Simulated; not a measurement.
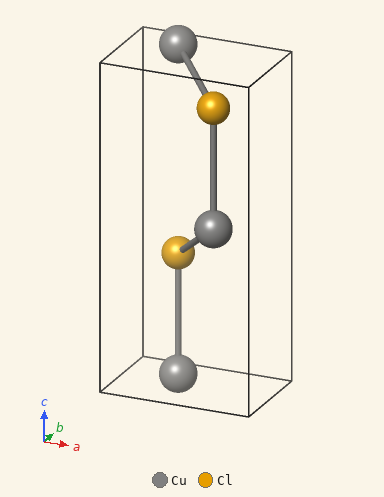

The crystal in a ball-and-stick representation, seen slightly off an axis. Atoms at the boundary of the conventional unit cell (the box) are drawn once for each face, edge or corner they touch.

Pairs joined by sticks: Cl–Cu up to 2.98 Å (cut-off distances).

Formula?

CuCl. The cell holds 2 Cu, 2 Cl, counting shared atoms by their share.

Which Bravais lattice does it have?

Primitive hexagonal.

Identify the space group.

P6_3mc (No. 186), with Cu on 2b and Cl on 2b.

Name the structure type.

Wurtzite.

Is the bonded network molecular, chain-like, layered or three-dimensional?

The bonds build a three-dimensional framework.

The structure was taken from a structure as deposited in the Crystallography Open Database. The cell was then strained or its atoms displaced on purpose. It was run through an electronic-structure code as a DFT input.

At this level of theory the run's own cell isn't at rest (stretched, at -4 GPa), so its distances can differ from those at equilibrium, the more so the softer the solid.

Time and hardware: the r2SCAN single point behind this (4 atoms in its input) took 9.8 s of wall time on 4 threads of Arm Neoverse V1, with a peak memory of 0.58 GiB. The host was shared, and the program was a development build.
